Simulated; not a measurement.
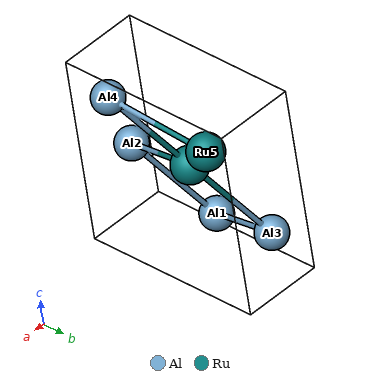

The system is Al₂Ru (Fddd, No. 70; 6 atoms in the cell); the picture shows the reference structure. 
- The energy is mapped over volume and the cell's shape.
- First axis: volume per atom. Second axis: stretch along a over the lengths across it, relative to the relaxed cell.
- Nothing is relaxed (fractional coordinates fixed).
- The grid has 11 × 11 points.
- Points are written as (first, second).
- Energies: meV/atom, counted from the lowest grid point.
- 66 points of the grid have a gap on the k-mesh.
- Level of theory: DFT PBE, scalar-relativistic, plane waves, PAW. Settings: cutoff 420 eV, k-mesh 10×10×10, gaussian smearing 0.03 eV, no spin polarisation.

Its coordinates:

```xyz
6
Lattice="0.0000 4.0259 4.4173 2.3688 0.0000 4.4173 2.3688 4.0259 0.0000" Properties=species:S:1:pos:R:3 pbc="T T T"
Al    1.1844    0.6362    2.2087
Al    1.1844    3.3898    2.2087
Al    2.3688    1.3768    4.4173
Al    2.3688    6.6751    4.4173
Ru    3.5531    6.0389    6.6260
Ru    2.3688    4.0259    4.4173
```

Range: volume per atom from 12.919 to 15.165 Å³; stretch along a over the lengths across it, relative to the relaxed cell from 0.886 to 1.128.

### Predict the map.

The lowest grid point is at (14.042 Å³, 1.000). It is the only kind of minimum in the scanned range. The highest grid point, (12.919 Å³, 0.886), lies 186 meV/atom above the lowest. Round the minimum the two coordinates are nearly uncoupled.

| second ↓, first → | 12.919 | 13.143 | 13.368 | 13.593 | 13.817 | 14.042 | 14.267 | 14.491 | 14.716 | 14.941 | 15.165 |
| --- | --- | --- | --- | --- | --- | --- | --- | --- | --- | --- | --- |
| 1.128 | 175 | 152 | 134 | 120 | 112 | 107 | 107 | 110 | 116 | 125 | 137 |
| 1.101 | 132 | 110 | 93 | 81 | 73 | 70 | 70 | 74 | 81 | 91 | 104 |
| 1.075 | 99 | 77 | 61 | 49 | 42 | 40 | 41 | 45 | 53 | 64 | 77 |
| 1.049 | 74 | 53 | 37 | 26 | 20 | 18 | 19 | 24 | 33 | 44 | 58 |
| 1.024 | 60 | 39 | 23 | 13 | 6 | 4 | 6 | 12 | 20 | 32 | 46 |
| 1.000 | 55 | 34 | 19 | 8 | 2 | 0 | 2 | 7 | 16 | 27 | 42 |
| 0.976 | 61 | 40 | 24 | 13 | 7 | 4 | 6 | 11 | 20 | 31 | 45 |
| 0.953 | 77 | 55 | 39 | 28 | 21 | 18 | 19 | 24 | 32 | 43 | 57 |
| 0.930 | 103 | 81 | 64 | 52 | 44 | 41 | 41 | 45 | 52 | 63 | 76 |
| 0.908 | 140 | 116 | 98 | 85 | 76 | 72 | 72 | 75 | 81 | 91 | 103 |
| 0.886 | 186 | 161 | 141 | 127 | 117 | 111 | 110 | 112 | 117 | 126 | 137 |

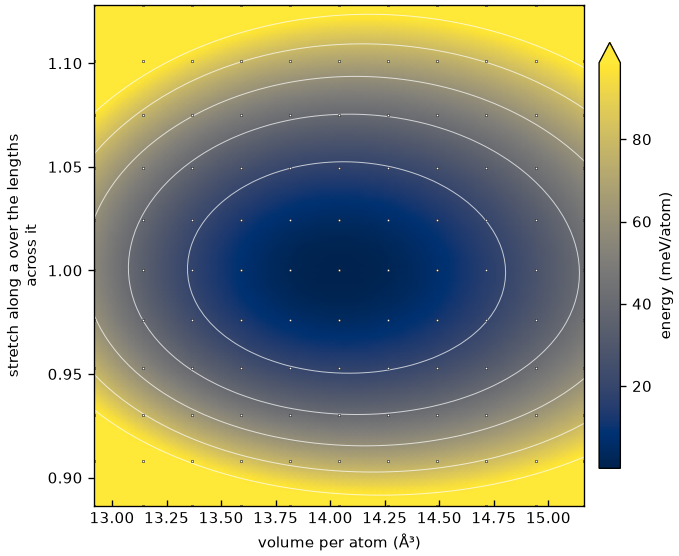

In the figure: a smooth colour map with a few white contour lines, dots at the grid points, one colour for all values above the top of the scale. Between grid points the surface is interpolated.

Each point was launched as `dft run input.yaml --threads 4 --pin off --max-ram 8192MiB --backend cpu --events-out ev --progress --plain --runs-dir out`. The whole map (121 points run) took 12 min on 4 threads of Intel(R) Xeon(R) Platinum 8259CL CPU @ 2.50GHz (Skylake/Cascade Lake), on a shared host.

PAW datasets: the set soft_1.
